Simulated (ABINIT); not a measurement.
## Optical-spectrum calculation of SmP (part 2 of 2)

Continued. System: SmP (2 atoms in the cell). Method: Kohn-Sham DFT of a periodic cell, PBE, PseudoDojo NC SR PBE v0.4 lanthanides 3+ (4f in core; v0.4.1 standard for the other elements), spin-polarised (ABINIT 10.8.3); cutoff 571.44 eV, 6×6×6 k-mesh, fermi-dirac of 0.05 eV, collinear spins. The structure derives from an entry of the Crystallography Open Database.

Geometry of the input (Å; fractional positions):
```
0.0000  2.8800  2.8800
2.8800  0.0000  2.8800
2.8800  2.8800  0.0000
Sm 0.0000  0.0000  0.0000
P  0.5000  0.5000  0.5000
```

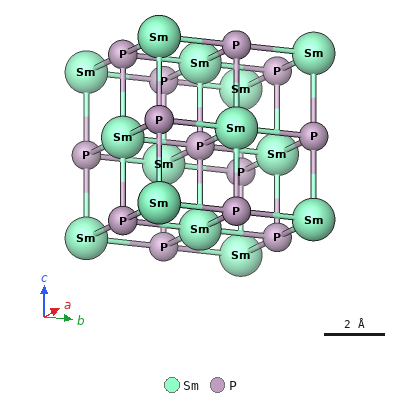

Figure 1. The structure as given in the input (ball-and-stick view of the cell 4 times as large as that of the calculation, set on its symmetry axes, seen at an oblique angle).

### Log, continued
```
 ------------------------------------------------------------------------------------------------------------
 Radius=ratsph(iatom), smearing ratsm=  0.0000. Diff(up-dn)=approximate z local magnetic moment.
    Atom    Radius    up_density   dn_density  Total(up+dn)  Diff(up-dn)
    1 Sm   2.00000     3.483205     3.483205      6.966409     0.000000
    2  P   2.00000     1.415702     1.415702      2.831405    -0.000000
 ------------------------------------------------------------------------------------------------------------
  Sum:                 4.898907     4.898907      9.797814    -0.000000
 Total magnetization (from the atomic spheres):               -0.000000
 Total magnetization (exact up - dn):                         -0.000000

================================================================================

 ----iterations are completed or convergence reached----

 Mean square residual over all n,k,spin=   18.521E-09; max=  86.721E-07
 reduced coordinates (array xred) for    2 atoms
       0.000000000000      0.000000000000      0.000000000000
       0.500000000000      0.500000000000      0.500000000000
 rms dE/dt=  0.0000E+00; max dE/dt=  0.0000E+00; dE/dt below (all hartree)
    1       0.000000000000      0.000000000000      0.000000000000
    2       0.000000000000      0.000000000000      0.000000000000

 cartesian coordinates (angstrom) at end:
    1      0.00000000000000     0.00000000000000     0.00000000000000
    2      2.88000000000000     2.88000000000000     2.88000000000000

 cartesian forces (hartree/bohr) at end:
    1     -0.00000000000000    -0.00000000000000    -0.00000000000000
    2     -0.00000000000000    -0.00000000000000    -0.00000000000000
 frms,max,avg= 0.0000000E+00 0.0000000E+00   0.000E+00  0.000E+00  0.000E+00 h/b

 cartesian forces (eV/Angstrom) at end:
    1     -0.00000000000000    -0.00000000000000    -0.00000000000000
    2     -0.00000000000000    -0.00000000000000    -0.00000000000000
 frms,max,avg= 0.0000000E+00 0.0000000E+00   0.000E+00  0.000E+00  0.000E+00 e/A
 length scales=  1.889726125908  1.889726125908  1.889726125908 bohr
              =  1.000000000000  1.000000000000  1.000000000000 angstroms
 Fermi (or HOMO) energy (hartree) =   0.23321   Average Vxc (hartree)=  -0.37729
 Magnetization (Bohr magneton)=  2.69914491E-09
 Total spin up =  8.00000000E+00   Total spin down =  8.00000000E+00
 Eigenvalues (hartree) for nkpt=  28  k points, SPIN UP:
 kpt#   1, nband= 17, wtk=  0.02778, kpt= -0.0833 -0.1667  0.0000 (reduced coord)
  -1.25190   -0.49480   -0.49224   -0.49202   -0.12793    0.18191    0.21608    0.22031
   0.27971    0.31455    0.31996    0.34394    0.37179    0.44988    0.57049    0.68129
   0.68901
      occupation numbers for kpt#   1
   1.00000    1.00000    1.00000    1.00000    1.00000    1.00000    0.99991    0.99911
   0.00000    0.00000    0.00000    0.00000    0.00000    0.00000    0.00000    0.00000
   0.00000
 prteigrs : prtvol=0 or 1, do not print more k-points.

 Eigenvalues (hartree) for nkpt=  28  k points, SPIN DOWN:
 kpt#   1, nband= 17, wtk=  0.02778, kpt= -0.0833 -0.1667  0.0000 (reduced coord)
  -1.25190   -0.49480   -0.49224   -0.49202   -0.12793    0.18191    0.21608    0.22031
   0.27971    0.31455    0.31996    0.34394    0.37179    0.44988    0.57049    0.68129
   0.68901
      occupation numbers for kpt#   1
   1.00000    1.00000    1.00000    1.00000    1.00000    1.00000    0.99991    0.99911
   0.00000    0.00000    0.00000    0.00000    0.00000    0.00000    0.00000    0.00000
   0.00000
 prteigrs : prtvol=0 or 1, do not print more k-points.

--- !EnergyTerms
iteration_state     : {dtset: 1, }
comment             : Components of total free energy in Hartree
kinetic             :  1.20560205627777E+01
hartree             :  5.26619234454859E+00
xc                  : -1.20815514174792E+01
Ewald energy        : -3.62550919514257E+01
psp_core            :  2.05586467249813E+00
local_psp           : -2.03877625426490E+01
non_local_psp       :  2.23975295841885E+00
internal            : -4.71065753733107E+01
'-kT*entropy'       : -1.12699858102708E-04
total_energy        : -4.71066880731688E+01
total_energy_eV     : -1.28183828392794E+03
band_energy         : -4.71635901226181E+00
...

 Cartesian components of stress tensor (hartree/bohr^3)
  sigma(1 1)= -4.32724572E-05  sigma(3 2)=  0.00000000E+00
  sigma(2 2)= -4.32724572E-05  sigma(3 1)=  0.00000000E+00
  sigma(3 3)= -4.32724572E-05  sigma(2 1)=  0.00000000E+00

-Cartesian components of stress tensor (GPa)         [Pressure=  1.2731E+00 GPa]
- sigma(1 1)= -1.27311965E+00  sigma(3 2)=  0.00000000E+00
- sigma(2 2)= -1.27311965E+00  sigma(3 1)=  0.00000000E+00
- sigma(3 3)= -1.27311965E+00  sigma(2 1)=  0.00000000E+00

================================================================================
== DATASET  2 ==================================================================

--- !DatasetInfo
iteration_state: {dtset: 2, }
dimensions: {natom: 2, nkpt: 28, mband: 18, nsppol: 2, nspinor: 1, nspden: 2, mpw: 1490, }
cutoff_energies: {ecut:  21.0, pawecutdg:  -1.0, }
electrons: {nelect:   1.60000000E+01, charge:   0.00000000E+00, occopt:   3.00000000E+00, tsmear:   1.83746611E-03, }
meta: {optdriver: 0, ionmov: 0, optcell: 0, iscf: -3, paral_kgb: 0, }
...

 mkfilename : getden/=0, take file _DEN from output of DATASET   1.

 Exchange-correlation functional for the present dataset will be:
  GGA: Perdew-Burke-Ernzerhof functional - ixc=11
  J.P.Perdew, K.Burke, M.Ernzerhof, PRL 77, 3865 (1996)

 Real(R)+Recip(G) space primitive vectors, cartesian coordinates (Bohr,Bohr^-1):
 R(1)=  0.0000000  5.4424112  5.4424112  G(1)= -0.0918710  0.0918710  0.0918710
 R(2)=  5.4424112  0.0000000  5.4424112  G(2)=  0.0918710 -0.0918710  0.0918710
 R(3)=  5.4424112  5.4424112  0.0000000  G(3)=  0.0918710  0.0918710 -0.0918710
 Unit cell volume ucvol=  3.2240670E+02 bohr^3
 Angles (23,13,12)=  6.00000000E+01  6.00000000E+01  6.00000000E+01 degrees

 getcut: wavevector=  0.0000  0.0000  0.0000  ngfft=  32  32  32
         ecut(hartree)=     21.000   => boxcut(ratio)=   2.01544
--------------------------------------------------------------------------------

================================================================================

--- !BeginCycle
iteration_state: {dtset: 2, }
solver: {iscf: -3, nstep: 120, nline: 4, wfoptalg: 0, }
tolerances: {tolwfr: 1.00E-12, }
...

     iter   Etot(hartree)      deltaE(h)  residm     vres2   difmagsph maxmagsph

 SPIN UP channel
 Non-SCF case, kpt    1 ( -0.08333 -0.16667  0.00000), residuals and eigenvalues=
  6.46E-13  5.38E-13  6.91E-13  6.37E-13  5.40E-13  2.95E-13  4.82E-13  2.76E-13
  5.72E-13  5.93E-13  3.57E-13  3.85E-13  2.53E-13  4.92E-13  7.48E-13  1.98E-06
  6.16E-06  7.09E-04
 -1.2519E+00 -4.9480E-01 -4.9224E-01 -4.9202E-01 -1.2793E-01  1.8191E-01
  2.1608E-01  2.2031E-01  2.7971E-01  3.1455E-01  3.1996E-01  3.4394E-01
  3.7179E-01  4.4988E-01  5.7049E-01  6.8129E-01  6.8902E-01  7.4529E-01
 prteigrs : prtvol=0 or 1, do not print more k-points.

 SPIN DOWN channel
 Non-SCF case, kpt    1 ( -0.08333 -0.16667  0.00000), residuals and eigenvalues=
  6.46E-13  5.38E-13  6.91E-13  6.37E-13  5.40E-13  2.95E-13  4.82E-13  2.76E-13
  5.72E-13  5.93E-13  3.57E-13  3.85E-13  2.53E-13  4.92E-13  7.48E-13  1.98E-06
  6.16E-06  7.09E-04
 -1.2519E+00 -4.9480E-01 -4.9224E-01 -4.9202E-01 -1.2793E-01  1.8191E-01
  2.1608E-01  2.2031E-01  2.7971E-01  3.1455E-01  3.1996E-01  3.4394E-01
  3.7179E-01  4.4988E-01  5.7049E-01  6.8129E-01  6.8902E-01  7.4529E-01
 prteigrs : prtvol=0 or 1, do not print more k-points.

--- !ResultsGS
iteration_state: {dtset: 2, }
comment   : Summary of ground state results
lattice_vectors:
- [  0.0000000,   5.4424112,   5.4424112, ]
- [  5.4424112,   0.0000000,   5.4424112, ]
- [  5.4424112,   5.4424112,   0.0000000, ]
lattice_lengths: [   7.69673,    7.69673,    7.69673, ]
lattice_angles: [ 60.000,  60.000,  60.000, ] # degrees, (23, 13, 12)
lattice_volume:   3.2240670E+02
convergence: {deltae:  0.000E+00, res2:  0.000E+00, residm:  9.886E-13, diffor:  0.000E+00, }
etotal    :  -4.71066881E+01
entropy   :   0.00000000E+00
fermie    :   2.33214743E-01
cartesian_stress_tensor: null
pressure_GPa: null
xred      :
- [  0.0000E+00,   0.0000E+00,   0.0000E+00, Sm]
- [  5.0000E-01,   5.0000E-01,   5.0000E-01,  P]
cartesian_forces: null
force_length_stats: {min: null, max: null, mean: null, }
...

 Integrated electronic and magnetization densities in atomic spheres:
 ------------------------------------------------------------------------------------------------------------
 Radius=ratsph(iatom), smearing ratsm=  0.0000. Diff(up-dn)=approximate z local magnetic moment.
    Atom    Radius    up_density   dn_density  Total(up+dn)  Diff(up-dn)
    1 Sm   2.00000     3.483205     3.483205      6.966409     0.000000
    2  P   2.00000     1.415702     1.415702      2.831405    -0.000000
 ------------------------------------------------------------------------------------------------------------
  Sum:                 4.898907     4.898907      9.797814    -0.000000
 Total magnetization (from the atomic spheres):               -0.000000
 Total magnetization (exact up - dn):                         -0.000000

================================================================================

 ----iterations are completed or convergence reached----

 Mean square residual over all n,k,spin=   51.261E-14; max=  98.862E-14
 reduced coordinates (array xred) for    2 atoms
       0.000000000000      0.000000000000      0.000000000000
       0.500000000000      0.500000000000      0.500000000000

 cartesian coordinates (angstrom) at end:
    1      0.00000000000000     0.00000000000000     0.00000000000000
    2      2.88000000000000     2.88000000000000     2.88000000000000
 length scales=  1.889726125908  1.889726125908  1.889726125908 bohr
              =  1.000000000000  1.000000000000  1.000000000000 angstroms
 Eigenvalues (hartree) for nkpt=  28  k points, SPIN UP:
 kpt#   1, nband= 18, wtk=  0.02778, kpt= -0.0833 -0.1667  0.0000 (reduced coord)
  -1.25190   -0.49480   -0.49224   -0.49202   -0.12793    0.18191    0.21608    0.22031
   0.27971    0.31455    0.31996    0.34394    0.37179    0.44988    0.57049    0.68129
   0.68902    0.74529
      occupation numbers for kpt#   1
   1.00000    1.00000    1.00000    1.00000    1.00000    1.00000    0.99991    0.99911
   0.00000    0.00000    0.00000    0.00000    0.00000    0.00000    0.00000    0.00000
   0.00000    0.00000
 prteigrs : prtvol=0 or 1, do not print more k-points.

 Eigenvalues (hartree) for nkpt=  28  k points, SPIN DOWN:
 kpt#   1, nband= 18, wtk=  0.02778, kpt= -0.0833 -0.1667  0.0000 (reduced coord)
  -1.25190   -0.49480   -0.49224   -0.49202   -0.12793    0.18191    0.21608    0.22031
   0.27971    0.31455    0.31996    0.34394    0.37179    0.44988    0.57049    0.68129
   0.68902    0.74529
      occupation numbers for kpt#   1
   1.00000    1.00000    1.00000    1.00000    1.00000    1.00000    0.99991    0.99911
   0.00000    0.00000    0.00000    0.00000    0.00000    0.00000    0.00000    0.00000
   0.00000    0.00000
 prteigrs : prtvol=0 or 1, do not print more k-points.

--- !EnergyTerms
iteration_state     : {dtset: 2, }
comment             : Components of total free energy in Hartree
kinetic             :  1.20560206354995E+01
hartree             :  5.26619234454859E+00
xc                  : -1.20815514174792E+01
Ewald energy        : -3.62550919514257E+01
psp_core            :  2.05586467249813E+00
local_psp           : -2.03877625426490E+01
non_local_psp       :  2.23975297983326E+00
internal            : -4.71065752791744E+01
'-kT*entropy'       : -1.12699862547859E-04
total_energy        : -4.71066879790369E+01
...

--- !EnergyTermsDC
iteration_state     : {dtset: 2, }
comment             : '"Double-counting" decomposition of free energy'
band_energy         : -4.71635900946298E+00
Ewald energy        : -3.62550919514257E+01
psp_core            :  2.05586467249813E+00
xc_dc               : -8.19098908490971E+00
internal            : -4.71065753733003E+01
'-kT*entropy'       : -1.12699862547859E-04
total_energy_dc     : -4.71066880731628E+01
...

================================================================================
== DATASET  3 ==================================================================

--- !DatasetInfo
iteration_state: {dtset: 3, }
dimensions: {natom: 2, nkpt: 28, mband: 14, nsppol: 2, nspinor: 1, nspden: 2, mpw: 1490, }
cutoff_energies: {ecut:  21.0, pawecutdg:  -1.0, }
electrons: {nelect:   1.60000000E+01, charge:   0.00000000E+00, occopt:   3.00000000E+00, tsmear:   1.83746611E-03, }
meta: {optdriver: 8, wfk_task: 7, }
...

 mkfilename : getwfk/=0, take file _WFK from output of DATASET   2.

 Exchange-correlation functional for the present dataset will be:
  GGA: Perdew-Burke-Ernzerhof functional - ixc=11
  J.P.Perdew, K.Burke, M.Ernzerhof, PRL 77, 3865 (1996)

--------------------------------------------------------------------------------

 Computation of velocity matrix elements (DDK)

 Parameters extracted from the Abinit header:
    ecut:     21.0
    nkpt:    864
    mband:   18
    nsppol:  2
    nspinor: 1
    useylm:  0
    inclvkb: 2
    bmin: 1, bmax: 18
    Computing diagonal and off-diagonal matrix elements
    Between band index bmin: 1, bmax: 18

== END DATASET(S) ==============================================================
================================================================================

 -outvars: echo values of variables after computation  --------
            acell      1.8897261259E+00  1.8897261259E+00  1.8897261259E+00 Bohr
           etotal1    -4.7106688073E+01
           etotal2    -4.7106688073E+01
           etotal3     0.0000000000E+00
            fcart1    -0.0000000000E+00 -0.0000000000E+00 -0.0000000000E+00
                      -0.0000000000E+00 -0.0000000000E+00 -0.0000000000E+00
            fcart3     0.0000000000E+00  0.0000000000E+00  0.0000000000E+00
                       0.0000000000E+00  0.0000000000E+00  0.0000000000E+00
            rprim      0.0000000000E+00  2.8800000000E+00  2.8800000000E+00
                       2.8800000000E+00  0.0000000000E+00  2.8800000000E+00
                       2.8800000000E+00  2.8800000000E+00  0.0000000000E+00
           strten1    -4.3272457225E-05 -4.3272457225E-05 -4.3272457225E-05
                       0.0000000000E+00  0.0000000000E+00  0.0000000000E+00
           strten3     0.0000000000E+00  0.0000000000E+00  0.0000000000E+00
                       0.0000000000E+00  0.0000000000E+00  0.0000000000E+00
           xangst      0.0000000000E+00  0.0000000000E+00  0.0000000000E+00
                       2.8800000000E+00  2.8800000000E+00  2.8800000000E+00
             xred      0.0000000000E+00  0.0000000000E+00  0.0000000000E+00
                       5.0000000000E-01  5.0000000000E-01  5.0000000000E-01
 Calculation completed.
```

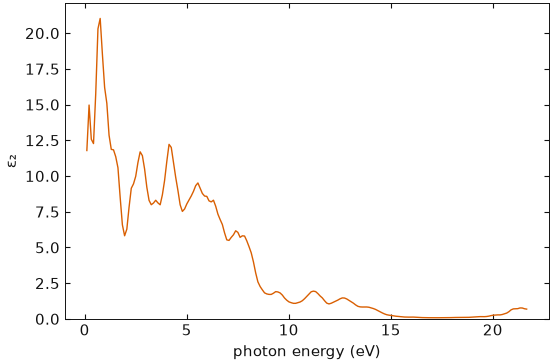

Figure 2. Imaginary part of the dielectric function (first component that the program prints). The highest peak, 21.0, lies at 0.76 eV.

The ABINIT run behind this (2 atoms in its input) took 2.4 min of wall time on one thread of Arm Neoverse V1. The host was shared with other jobs.
